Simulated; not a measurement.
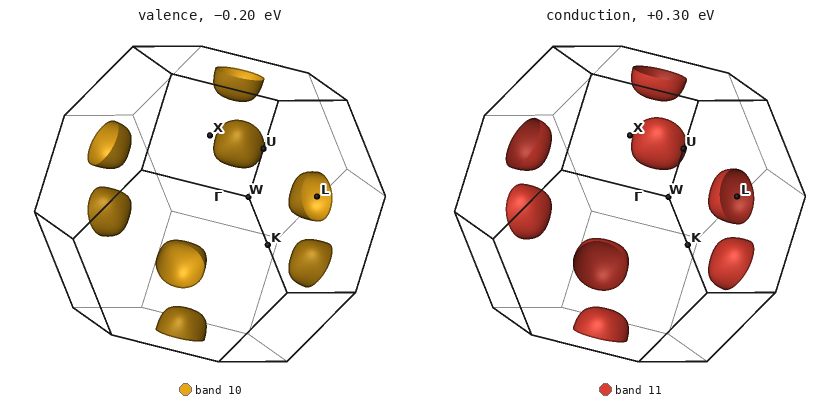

TlBr (Fm-3m): constant-energy surfaces at both band edges (energies from each edge).

These are results of DFT PBE, scalar-relativistic, plane waves, PAW; levels and slopes on a dense k mesh at the converged density, not measurements. No spin polarisation. k mesh for the levels: 30×30×30. The geometry was not relaxed. The cell comes from a database of computed structures, not from a measurement.

Masses come from a second pass at points close to the extrema; at the energies drawn a band may no longer be parabolic.

Q: Is the gap direct or indirect, and how large does the calculation make it?

A: The gap is direct, 2.17 eV at this level of theory, which underestimates gaps and can reorder valleys that lie close.

Q: Give the valleys and their effective masses.

A: Valence band (extrema up to 0.20 eV from the edge): four equivalent maxima at L, principal masses 0.39, 0.39 and 0.48 mₑ. Band 10 forms the valence edge.
Conduction band (extrema up to 0.30 eV from the edge): four equivalent minima at L, principal masses 0.31, 0.32 and 0.32 mₑ. Band 11 forms the conduction edge.

Spin-orbit coupling, left out here, can change the gap, its kind, the place of the band edges and the masses, since the compound holds Tl and Br.

The run (self-consistency and the dense mesh) took 42 s on 1 thread of Intel(R) Xeon(R) Platinum 8259CL CPU @ 2.50GHz (Skylake/Cascade Lake), on a shared host, peak memory 0.73 GiB.
